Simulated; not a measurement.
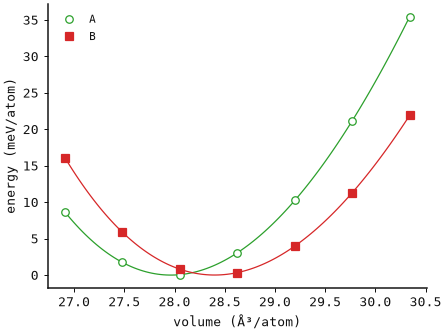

The figure compares two calculations of the energy against volume, each curve from its own zero. The first is for GaSb, space group F-43m (No. 216).

The cell holds 2 atoms.

Method: plane-wave DFT, no spin polarisation; energies at scaled volumes of the given cell, shape and fractions fixed, counted from the fit's minimum, third-order Birch-Murnaghan fit. Level: r2SCAN0.

| setting | value |
| --- | --- |
| k mesh | 4×4×4 |
| occupations | Fermi–Dirac |
| smearing width | 0.05 eV |
| potentials | built-in PAW |
| wave cutoff | 500 eV |
| density cutoff | 2000 eV |

In the second, the level changes from r2SCAN0 to r2SCAN50.

### Which of A and B is the second calculation, and what did the change do?

A. The equilibrium volume falls from 28.40 to 27.96 Å³/atom (−1.5 %) and the bulk modulus rises from 59.7 to 65.1 GPa (+9.0 %).

For both, limits of the calculation: coarse k mesh.

V0 and the bulk modulus come from third-order Birch–Murnaghan fits.

Time and hardware: 16 timed runs behind this (inputs of 2 atoms) needed 14 s to 3.3 min of wall time each (median 25 s), on 2 threads of AMD EPYC 7B13 (Zen 3) or Intel Xeon Platinum 8375C (Ice Lake). The hosts were shared with other jobs. The program was a development build.
